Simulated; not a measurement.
Consider LiSi₁₆C₁₆ (cell charge +1, with a compensating background) (cell with a defect).

The calculation's input:

```
crystal:
  lattice:
    - [6.1838730322, 0.0, 0.0]
    - [-3.0919365161, 5.3553911397, 0.0]
    - [0.0, 0.0, 10.1485845858]
  atoms:
    - { symbol: Si, position: [0.1666666667, 0.3333333333, 0.2497908536] }
    - { symbol: Si, position: [0.1666666667, 0.3333333333, 0.7497908536] }
    - { symbol: Si, position: [0.1666666667, 0.8333333333, 0.2497908536] }
    - { symbol: Si, position: [0.1666666667, 0.8333333333, 0.7497908536] }
    - { symbol: Si, position: [0.6666666667, 0.3333333333, 0.2497908536] }
    - { symbol: Si, position: [0.6666666667, 0.3333333333, 0.7497908536] }
    - { symbol: Si, position: [0.6666666667, 0.8333333333, 0.2497908536] }
    - { symbol: Si, position: [0.6666666667, 0.8333333333, 0.7497908536] }
    - { symbol: Si, position: [0.3333333333, 0.1666666667, 0.4997908536] }
    - { symbol: Si, position: [0.3333333333, 0.1666666667, 0.9997908536] }
    - { symbol: Si, position: [0.3333333333, 0.6666666667, 0.4997908536] }
    - { symbol: Si, position: [0.3333333333, 0.6666666667, 0.9997908536] }
    - { symbol: Si, position: [0.8333333333, 0.1666666667, 0.4997908536] }
    - { symbol: Si, position: [0.8333333333, 0.1666666667, 0.9997908536] }
    - { symbol: Si, position: [0.8333333333, 0.6666666667, 0.4997908536] }
    - { symbol: Si, position: [0.8333333333, 0.6666666667, 0.9997908536] }
    - { symbol: C, position: [0.1666666667, 0.3333333333, 0.4377091464] }
    - { symbol: C, position: [0.1666666667, 0.3333333333, 0.9377091464] }
    - { symbol: C, position: [0.1666666667, 0.8333333333, 0.4377091464] }
    - { symbol: C, position: [0.1666666667, 0.8333333333, 0.9377091464] }
    - { symbol: C, position: [0.6666666667, 0.3333333333, 0.4377091464] }
    - { symbol: C, position: [0.6666666667, 0.3333333333, 0.9377091464] }
    - { symbol: C, position: [0.6666666667, 0.8333333333, 0.4377091464] }
    - { symbol: C, position: [0.6666666667, 0.8333333333, 0.9377091464] }
    - { symbol: C, position: [0.3333333333, 0.1666666667, 0.1877091464] }
    - { symbol: C, position: [0.3333333333, 0.1666666667, 0.6877091464] }
    - { symbol: C, position: [0.3333333333, 0.6666666667, 0.1877091464] }
    - { symbol: C, position: [0.3333333333, 0.6666666667, 0.6877091464] }
    - { symbol: C, position: [0.8333333333, 0.1666666667, 0.1877091464] }
    - { symbol: C, position: [0.8333333333, 0.1666666667, 0.6877091464] }
    - { symbol: C, position: [0.8333333333, 0.6666666667, 0.1877091464] }
    - { symbol: C, position: [0.8333333333, 0.6666666667, 0.6877091464] }
    - { symbol: Li, position: [0.0158121757, -0.0042667072, 0.0850446863] }
total_charge: 1
basis:
  ecutwfc: 420
  xc_grid: 2
kpoints:
  mp_grid: { grid: [2, 2, 2], shift: [0.0, 0.0, 0.0] }
hamiltonian:
  xc: pbe
scf:
  occupations: { method: gaussian, width: 0.02 }
output:
  forces: true
  stress: false
  eigenvalues: true
  write_density: true
  write_potential: true
  elf: true
  volumetric_format: npy
relax:
  adjacent_minimum: "off"
  f_tol: 0.02
  max_steps: 60
```

Run with:

```sh
dft run input.yaml --threads 4 --pin off --max-ram 10240MiB --backend cpu --events-out ev --progress --plain --runs-dir out
```

The fields are those of the run's last geometry, not of the input's.

Computed with DFT PBE, scalar-relativistic, plane waves, PAW.

**What can the converged valence pseudo-density and electron localisation function tell about the bonding?**

Si–C (1.87 Å): the density is about 0.91 e/Å³ at the midpoint; the ELF peaks at about 0.95 between the atoms, as expected for localised, covalent bonding.
Li–C (1.94 Å): ρ is about 0.44 e/Å³ halfway; the ELF peaks at about 0.70 in the valence shell of C, 0.7 Å from its nucleus, and is about 0.55 at the midpoint.
Si–C (1.88 Å): ρ at the midpoint is about 0.89 e/Å³; the ELF peaks at about 0.95 between the atoms; a shared electron pair.
Si–C (1.92 Å): ρ is about 0.83 e/Å³ halfway; the ELF peaks at about 0.95 between the atoms.

**Does the calculation make it a metal, or give it a gap?**

It is gapped, with a Kohn–Sham gap of 2.6 eV at the computed k-points (the band edges may lie off the mesh, which would make the gap smaller).

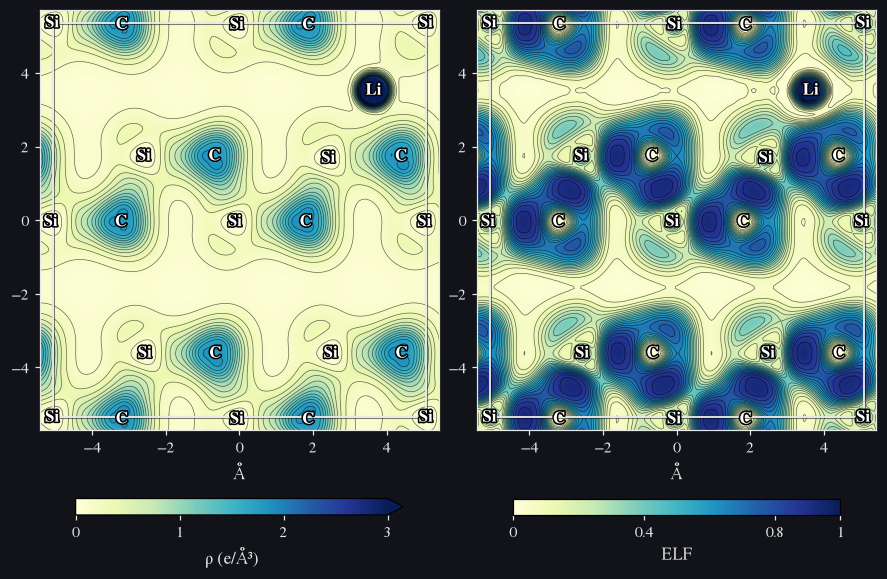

Computed valence pseudo-density and electron localisation function on the (110) plane of the calculation cell, in this order. 

In a PAW calculation such maps are meaningful between the atoms, not at the nuclei.

Timing: a run of the PBE relaxation behind this (33 atoms in its input) took 26 s (wall time) on 4 threads of Arm Neoverse V2, with a peak memory of 1.1 GiB. The host was shared, so the time is rough. The program was a development build.
